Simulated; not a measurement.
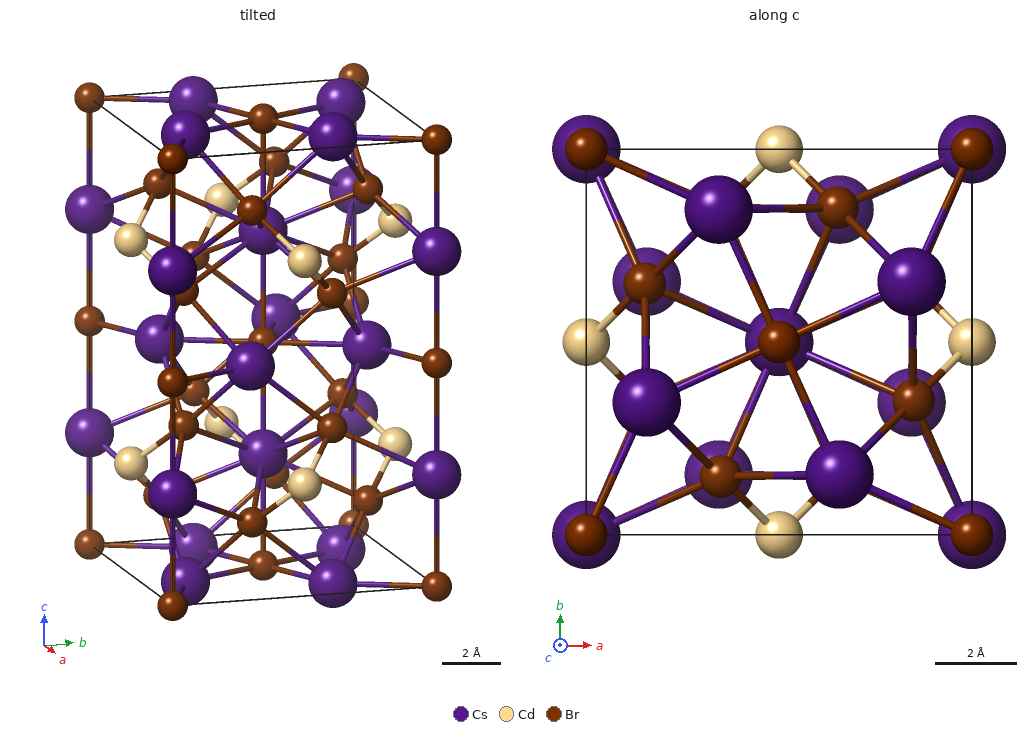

The figure gives a ball-and-stick picture of the atoms, viewed slightly off an axis and along the c axis. The parallelepiped is the conventional unit cell.

Cs3CdBr5, space group I4/mcm (No. 140), a = 9.633 Å, b = 9.633 Å, c = 15.981 Å, α = 90.00°, β = 90.00°, γ = 90.00°. Its origin is a structure listed in the Materials Project. Earlier steps of the study may have refined or changed the cell and positions. It went into a calculation with the program.

This one geometry was computed with an electronic-structure code (DFT, plane waves, PAW) at five levels of theory: PBE with spin-orbit coupling, PBE0, HSE06, r2SCAN and PBE. It was relaxed beforehand with r2SCAN.

> How does the band gap change with the level of theory?

PBE with spin-orbit coupling: a gap of 3.00 eV, direct; PBE: a gap of 3.13 eV, indirect; r2SCAN: a gap of 3.68 eV, indirect, though the smallest direct gap is only 6 meV larger; HSE06: a gap of 4.31 eV, indirect; PBE0: a gap of 5.03 eV, indirect.

> Collect the results in a table.

| level | cutoff (eV) | k-mesh of the run's cell | gap (eV) | pressure (GPa) |
| --- | --- | --- | --- | --- |
| PBE with spin-orbit coupling | 420 | 4×4×4 | 3.00 | 0.7 |
| PBE0 | 420 | 2×2×2 | 5.03 | 0.3 |
| HSE06 | 420 | 2×2×2 | 4.31 | 0.3 |
| r2SCAN | 500 | 4×4×4 | 3.68 | 0.0 |
| PBE | 420 | 4×4×4 | 3.13 | 0.7 |

Gaps are taken on the k-mesh, the band path or extra points of each run.

Time and hardware: 5 timed runs behind this (inputs of 18 atoms) took 25 s to 2.3 min of wall time each (median 30 s), on one NVIDIA H100 GPU, with 4 threads of AMD EPYC 7R13 (Zen 3). Of these: PBE band structure, 25 s; r2SCAN single point, 26 s; PBE0 single point, 1.9 min; HSE06 single point, 2.3 min. The times give a sense of scale, and aren't a controlled comparison. The hosts were shared, so the times are rough. The program was a development build.
